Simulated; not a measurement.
Input of the run:

```
crystal:
  lattice:
    - [3.4967380763, 0.0, 0.0]
    - [-1.7483690381, 3.0282640045, 0.0]
    - [0.0, 0.0, 13.7020503281]
  atoms:
    - { symbol: Te, position: [0.3333333333, 0.6666666667, 0.1172435443] }
    - { symbol: Te, position: [0.6666666667, 0.3333333333, 0.617525437] }
    - { symbol: Te, position: [0.6666666667, 0.3333333333, 0.8827564557] }
    - { symbol: Te, position: [0.3333333333, 0.6666666667, 0.382474563] }
    - { symbol: Mo, position: [0.3333333333, 0.6666666667, 0.7501434882] }
    - { symbol: Mo, position: [0.6666666667, 0.3333333333, 0.2498565118] }
basis:
  ecutwfc: 420
kpoints:
  mp_grid: { grid: [9, 9, 2] }
  band_path:
    path:
      - [[0.0, 0.0, 0.0], [0.5, 0.0, 0.0], [0.33333333, 0.33333333, 0.0], [0.0, 0.0, 0.0], [0.0, 0.0, 0.5], [0.5, 0.0, 0.5], [0.33333333, 0.33333333, 0.5], [0.0, 0.0, 0.5]]
      - [[0.5, 0.0, 0.5], [0.5, 0.0, 0.0]]
      - [[0.33333333, 0.33333333, 0.5], [0.33333333, 0.33333333, 0.0]]
    npoints: 14
hamiltonian:
  xc: pbe
  dispersion: d3bj
scf:
  occupations: { method: gaussian, width: 0.02 }
  n_extra_bands: 15
output:
  forces: true
  stress: true
  eigenvalues: true
  populations: true
  dos: { projected: true, de: 0.02, nscf_kmesh: { grid: [14, 14, 3] } }
  bader: true
  write_density: true
  write_potential: true
  elf: true
  volumetric_format: npy
```

Run as:
```bash
dft run input.yaml --threads 1 --pin off --max-ram 2560MiB --backend cpu --events-out ev --progress --plain --runs-dir out
```

Predict the main features of the band structure and density of states. The path is Γ–M–K–Γ–A–L–H–A|L–M|H–K.

The bands leave a gap. The gap along this path is 0.60 eV and indirect, from the valence-band top at Γ to the conduction-band bottom between K and Γ; the smallest direct gap is 1.04 eV, at K. The top valence level at Γ is a single band, not degenerate (spin aside). The next level lies only 0.18 eV lower. The top valence band spans 1.0 eV and the lowest conduction band 2.3 eV. The direct gaps are 1.52 eV at M, 2.87 eV at Γ and 1.75 eV at L.

Spin-orbit coupling is left out, which matters for Te.

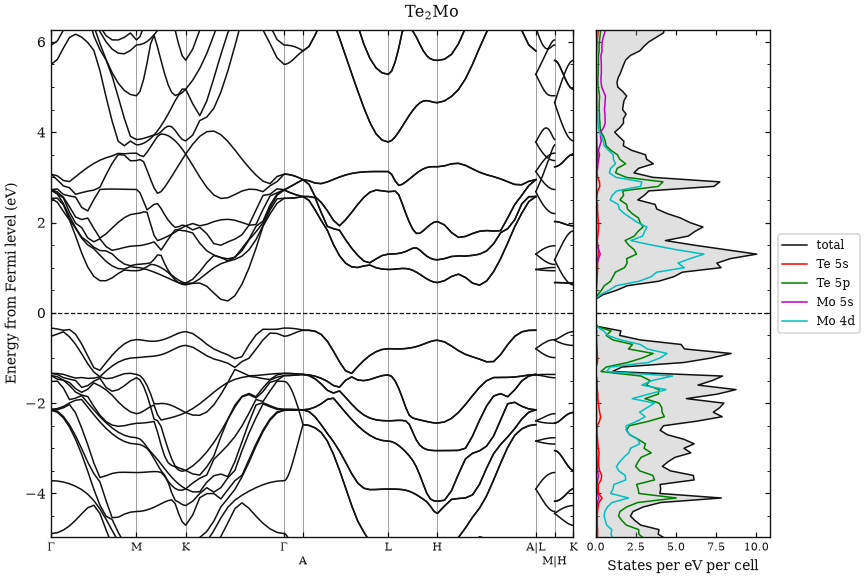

Band structure and density of states. Energies are counted from the Fermi level. The partial curves are projected on Löwdin-orthogonalised atomic shells.

Run time: the PBE+D3(BJ) single point behind this (6 atoms in its input) took 60 s of wall time on one thread of Intel Xeon 6975P-C (Granite Rapids). The host was shared, and the program was a development build.
